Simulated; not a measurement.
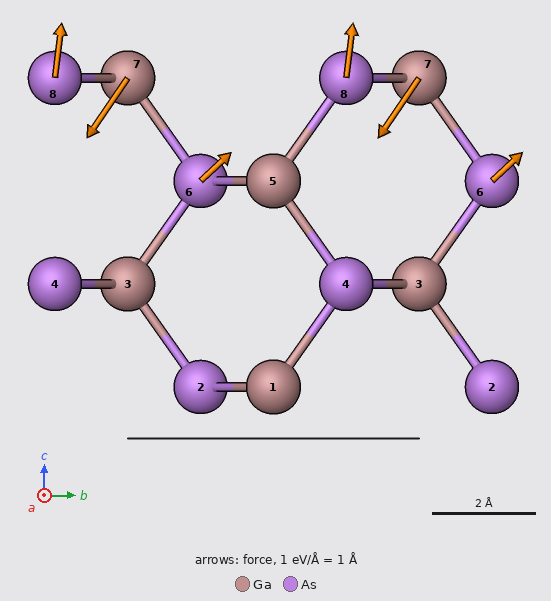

Starting geometry of a slab of composition GaAs (cut from the F-43m phase) with the computed forces as orange arrows. The picture is a ball-and-stick view of the cell of the calculation, outlined in the plane, without the vacuum, seen along the a axis.

Case: clean slab, lower half held. The slab is the (1 1 0) face of GaAs. 4 atoms are held fixed.

Computed with an electronic-structure code, DFT PBEsol, scalar-relativistic, plane waves, PAW. (plane-wave cutoff 420 eV; k-point mesh 7 × 5 × 1; occupations gaussian; smearing width 0.05 eV; no spin polarisation; dipole correction; atoms relaxed in a fixed cell; force threshold 0.03 eV/Å; at most 70 steps)

Question: What follows when this structure is relaxed?

Answer: It isn't relaxed: the largest force vector, on Ga7, is 1.43 eV/Å. The final displacements follow the starting forces only in part (cosine between the two patterns 0.84). Over 4 accepted moves (5 points after the start) the energy falls by 0.557 eV per cell of the calculation. Largest force component left free by the constraints: 1.2 eV/Å at the start, 0.019 eV/Å at the end. 1 step only repeated the SCF at the same geometry. Ga7 moves most: 0.54 Å at 40° to the normal (−c side). Largest moves by element: Ga 0.54 Å, As 0.27 Å. The cell doesn't change. Among the contacts that change: As4–Ga5 2.450 → 2.528 Å, As6–Ga7 2.450 → 2.404 Å, Ga7–As8 2.450 → 2.423 Å, Ga3–As6 2.450 → 2.477 Å. Bond angles that change, for instance: Ga5–As8–Ga7 109.5° → 91.2°, Ga3–As6–Ga7 109.5° → 95.1°, As6–Ga7–As8 109.5° → 123.4°.

Time and hardware: a run of the PBEsol relaxation behind this (8 atoms in its input) took 50 s of wall time on 2 threads of AMD EPYC 9R45 (Zen 5), with a peak memory of 1 GiB. Launch command: `dft run input.yaml --threads 2 --pin off --max-ram 5120MiB --backend cpu --events-out ev --progress --plain --runs-dir out`. The host was shared, and the program was a development build.
